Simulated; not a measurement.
**Single-point calculation, with input and output: Ge**

The run: single-point calculation of Ge (R-3m, 2 atoms in the cell). Method and program: DFT PBEsol, scalar-relativistic, plane waves, PAW, no spin polarisation.

The structure derives from an entry of the Crystallography Open Database. It belongs to a series of runs on one base structure; here: ratio of the length along [111] to the lengths across it x 0.85, volume and fractional coordinates fixed. Figures and captions count atoms from 1; the log counts them from 0 in places.

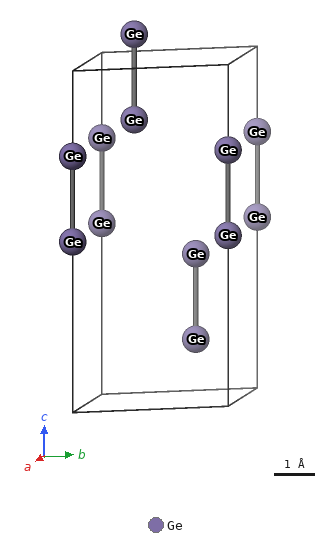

Fig. 1: The structure as given in the input (ball-and-stick view of the cell 3 times as large as that of the calculation, set on its symmetry axes, seen slightly off an axis). An atom can appear more than once, as a periodic image.

Results in brief

- outcome: converged
- space group (tolerance 0.01 Å): R-3m (166)
- electrons treated: 28
- free energy: −8506.5167 eV
- Fermi energy: 8.221 eV
- gap on the k-point mesh: none (metallic)
- pressure: 4.38 GPa
- largest force (length of the vector): 2.776 eV/Å
- hardware: 1 thread of Intel Xeon @ 2.70GHz, 189 GiB of memory available, shared host
- wall time: 32 s
- peak memory: 0.54 GiB

Input file
```yaml
crystal:
  lattice:
    - [-0.2986239683, 2.6876157144, 2.6876157144]
    - [2.6876157144, -0.2986239683, 2.6876157144]
    - [2.6876157144, 2.6876157144, -0.2986239683]
  atoms:
    - { symbol: Ge, position: [0.5, 0.5, 0.5] }
    - { symbol: Ge, position: [0.75, 0.75, 0.75] }
basis:
  ecutwfc: 420
kpoints:
  mp_grid: { grid: [16, 16, 16] }
hamiltonian:
  xc: pbesol
scf:
  occupations: { method: gaussian, width: 0.15 }
output:
  forces: true
  stress: true
  eigenvalues: true
  write_density: true
  write_potential: true
  elf: true
  volumetric_format: npy
```

Command:
```bash
dft run input.yaml --threads 1 --pin off --max-ram 2560MiB --backend cpu --events-out ev --progress --plain --runs-dir out
```

What the program printed
```
Engine: dft, x86_64-unknown-linux-gnu
Pseudopotentials: kind: paw
Pseudopotential: Ge, paw, valence charge 14, recommended cutoff 420 eV (normal), Ge.paw
Functional definition: PBEsol
  exchange = pbesol_x
  correlation = pbesol_c
Crystal: 2 atoms, lattice volume = 45.271 Å³
Basis set: ecut = 420 eV, 897 PW (Γ), exchange–correlation on 54×54×54 points (8 copies of the dense FFT grid, shifted against one another)
Bands: 18, of which v1, the nominal top of the filled ones, is band 14 counted from 1 (13 counted from 0)
Symmetry: 12 space group operations
Space group: R-3m (ITA 166), of the structure as read, at distance tolerance 3.6e-5 Å
k-points: 417 of 4096
Non-local potential: Ge, projectors of the file, l = 0: 2, l = 1: 2, l = 2: 3, l = 3: 1
PAW form: soft (Blöchl's): semilocal exchange-correlation on the pseudo side does not see the compensation charge
PAW frozen core: Ge, regenerated for the run's functional, and the local potential with it (the file was generated under x = pbe(κ = 0.804, μ = 0.2195149727645171), c = pbe(β = 0.06672455060314922))
PAW one-centre angular grid: Ge, 590 points (default); XC on 64 Gauss nodes
Initial density: superposition of atomic densities (neutral atoms: chi_scale 0, normalization atom), corrected by the library's trained network
Initial wavefunctions: pseudopotential atomic-orbital guess
Functional: x = pbesol(κ = 0.804, μ = 0.12345679012345678), c = pbesol(β = 0.046)
SCF iter   1: F=—  HF=-8506.518050 eV  |F-HF|=—  |Δ(HF+E_count)|=         —  Δρ=1.76e-3  dr2=1.17e-3  ethr=1.77e-3  ⟨swp⟩=5.3  Hψ=34666  notcnv=0
preconditioner: auto → Kerker (q_TF=auto, 2.518 Å⁻¹)  [metal: Δε(μ)=0.023 eV  Ē_g=23.377 eV  σ=0.150 eV  W_gap=0.08  n_scr=14 (ndim 8)  ℏωp=29.2 eV  f_vac=0.063  D(μ)=0.15/eV (n_scr^D=0)]
SCF iter   2: F=—  HF=-8506.516739 eV  |F-HF|=—  |Δ(HF+E_count)|=   1.31e-3  Δρ=1.30e-3  dr2=6.55e-4  ethr=4.19e-6  ⟨swp⟩=3.0  Hψ=16548  notcnv=0
SCF iter   3: F=—  HF=-8506.516881 eV  |F-HF|=—  |Δ(HF+E_count)|=   1.42e-4  Δρ=9.07e-4  dr2=1.46e-4  ethr=2.34e-6  ⟨swp⟩=2.0  Hψ=13352  notcnv=0
SCF iter   4: F=—  HF=-8506.516660 eV  |F-HF|=—  |Δ(HF+E_count)|=   2.22e-4  Δρ=1.92e-4  dr2=2.29e-5  ethr=5.22e-7  ⟨swp⟩=2.0  Hψ=13349  notcnv=0
SCF iter   5: F=—  HF=-8506.516675 eV  |F-HF|=—  |Δ(HF+E_count)|=   1.57e-5  Δρ=1.73e-4  dr2=8.37e-6  ethr=8.17e-8  ⟨swp⟩=2.0  Hψ=13348  notcnv=0
SCF iter   6: F=—  HF=-8506.516676 eV  |F-HF|=—  |Δ(HF+E_count)|=   3.15e-7  Δρ=8.45e-5  dr2=1.52e-6  ethr=2.99e-8  ⟨swp⟩=2.6  Hψ=12490  notcnv=0
SCF iter   7: F=-8506.516674 eV  HF=-8506.516675 eV  |F-HF|=9.12e-8  |Δ(HF+E_count)|=   1.01e-6  Δρ=1.54e-5  dr2=5.74e-8  ethr=3.57e-10  ⟨swp⟩=6.2  Hψ=46617  notcnv=0
SCF 1 converged in 7 iterations: F = -8506.516674 eV  dr2 = 5.74e-8
  greatest PAW one-centre occupation: 0.998 electrons in one spin orbital (limit 2), on the Ge atom at site 1 (counted from 0), in its partial waves of l = 2
```

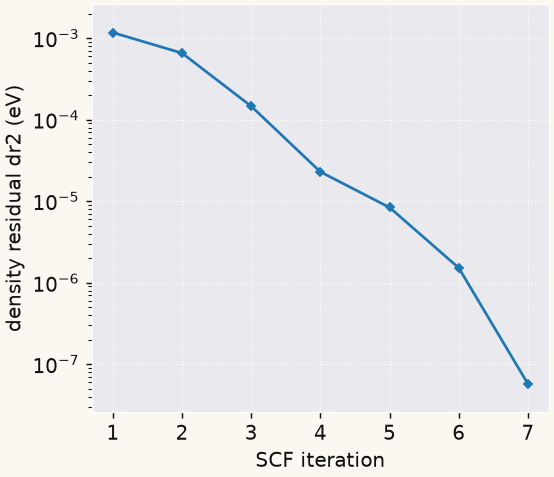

Fig. 2: Convergence of the self-consistent field: density residual dr2 against the SCF iteration. The residual falls at every step.

```
SCF converged after 7 iterations
Free energy (F): -8506.516674 eV
Harris-Foulkes:  -8506.516675 eV  (|F-HF|=9.12e-8)
Internal energy: -8506.514953 eV  (E = F + TS)
E sigma→0 (E₀):  -8506.515814 eV
Entropy (-TS):   -0.001721 eV (-0.861 meV/atom)
Fermi energy:    8.221482 eV
--- Per-component energies (eV) ---
  E_band       = -303.620937
  E_kinetic    = 223.918723
  E_local      = -4976.749751  (includes V_loc(G=0)·N_el)
  E_nonlocal   = 840.247866
  E_hartree    = 2182.265449
  E_xc         = -150.352005
  E_vxc        = -129.961793  (∫ρ·V_xc dr)
  E_paw        = -3957.680548  (= ΣΔE_a)
  E_vpaw       = -625.593465  (= ΣTr[D̂ρ^β])
  E_aug_tail   = 0.000572  (compensation charges beyond the density's cutoff)
  E_ewald      = -2670.001133
  E_core_change = 1.835872  (= ΣΔE_core)
  E_smearing   = -0.001721  (= −TS)
  E_closure    = -0.000000  (closes the sum)
  Σ components = -8506.516674   (vs F -8506.516674, Δ=0.00e0)
--- Forces (eV/Å), atoms counted from 1 ---
  atom   1  Ge    -1.60291172    -1.60291172    -1.60291172
  atom   2  Ge     1.60291172     1.60291172     1.60291172
  max |Σ_I F_I| component: 2.22e-16 eV/Å
--- Stress (GPa, compression-positive) ---
        4.383550      11.108826      11.108826
       11.108826       4.383550      11.108826
       11.108826      11.108826       4.383550
  P = ⅓ Tr σ = 4.3835 GPa (43.835 kbar)
--- Band table (eV; the first three rows and the last of 417) ---
  k-point 0: bands = ["-16.5929", "-16.4111", "-16.4111", "-16.3670", "-16.3670", "-16.2102", "-16.2102", "-16.1315", "-16.1315", "-16.0357", "-4.4738", "7.8596", "8.2826", "8.4551", "8.4551", "10.1613", "10.1613", "13.5305"]
  k-point 1: bands = ["-16.5929", "-16.4115", "-16.4097", "-16.3677", "-16.3664", "-16.2105", "-16.2090", "-16.1332", "-16.1316", "-16.0353", "-4.4308", "7.0134", "8.1851", "8.3781", "8.8994", "10.2758", "10.6347", "13.4798"]
  k-point 2: bands = ["-16.5928", "-16.4126", "-16.4061", "-16.3696", "-16.3642", "-16.2114", "-16.2052", "-16.1379", "-16.1321", "-16.0341", "-4.3033", "5.8282", "7.9713", "8.2003", "9.1892", "10.5544", "11.5842", "13.5229"]
  k-point 416: bands = ["-16.5554", "-16.4193", "-16.4193", "-16.2998", "-16.2998", "-16.2549", "-16.2549", "-16.1261", "-16.1261", "-16.0879", "-1.1070", "0.1587", "6.2578", "6.2578", "7.4341", "11.5865", "11.5865", "14.5676"]
```

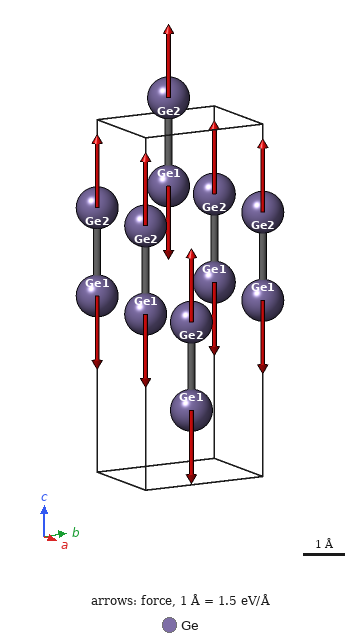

Fig. 3: Forces on the atoms as red arrows (ball-and-stick view of the cell 3 times as large as that of the calculation, set on its symmetry axes, seen slightly off an axis; atoms are numbered from 1 in the order of the input). The largest act on Ge1, Ge2 (2.78 eV/Å). The geometry is not a stationary point of this energy.

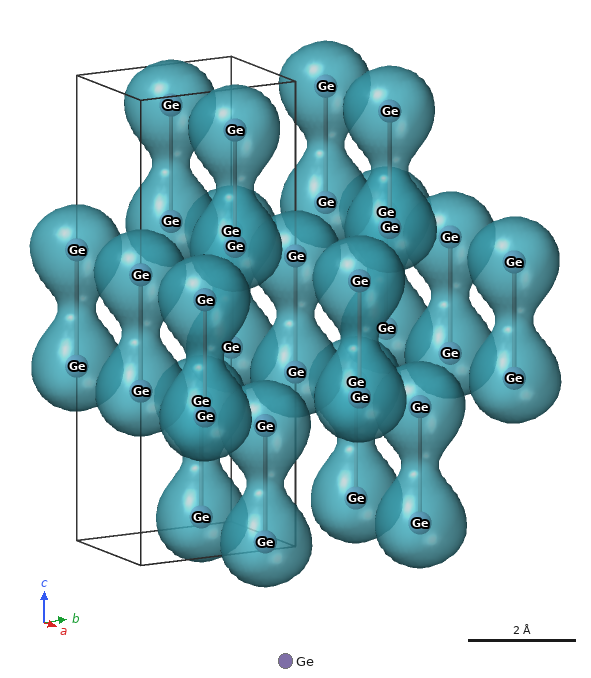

Fig. 4: Isosurface of the valence pseudo-density at 0.6 e/Å³ (cyan), seen slightly off an axis. Sticks mark near contacts. The outline is the cell set on symmetry axes. At this value the density breaks into separate islands; it holds about 75 % of the electrons treated as valence (semicore included). On the grid the lowest density along these lines, outside the cores, is 0.73 e/Å³ (Ge–Ge, 2.20 Å). The plotted fields are those of the smooth pseudo-waves, so they aren't physical inside the PAW spheres.

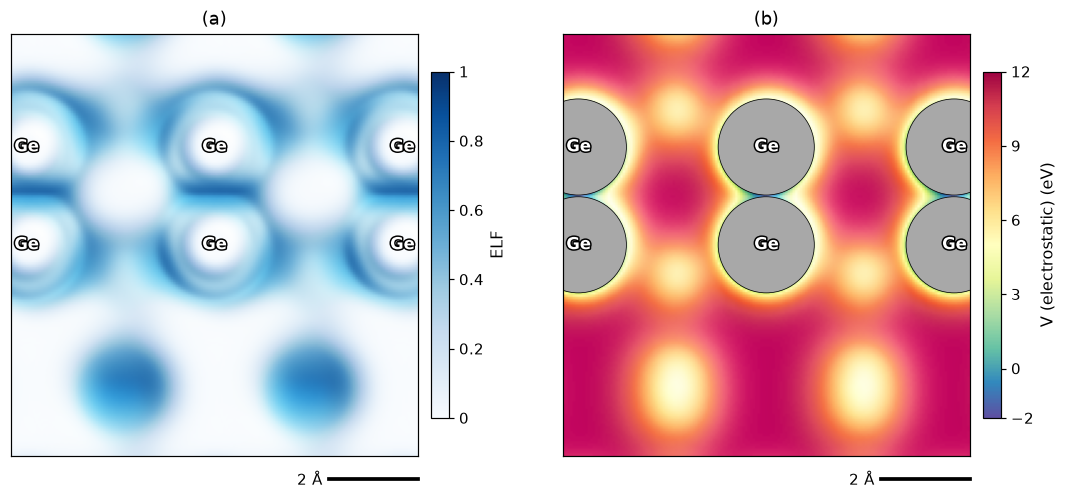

Fig. 5: (a) electron localisation function; (b) electrostatic potential (local pseudopotential plus Hartree) felt by an electron on the (100) plane of the conventional cell. Grey discs, where drawn, cover atomic cores. Ge–Ge (2.20 Å): the ELF peaks at about 0.70 between the atoms (a covalent bond). Outside the cores the potential energy rises away from the atoms and is highest about 2.5 Å from the nearest atoms; outside the discs it spans about 13 eV, and its zero is arbitrary.
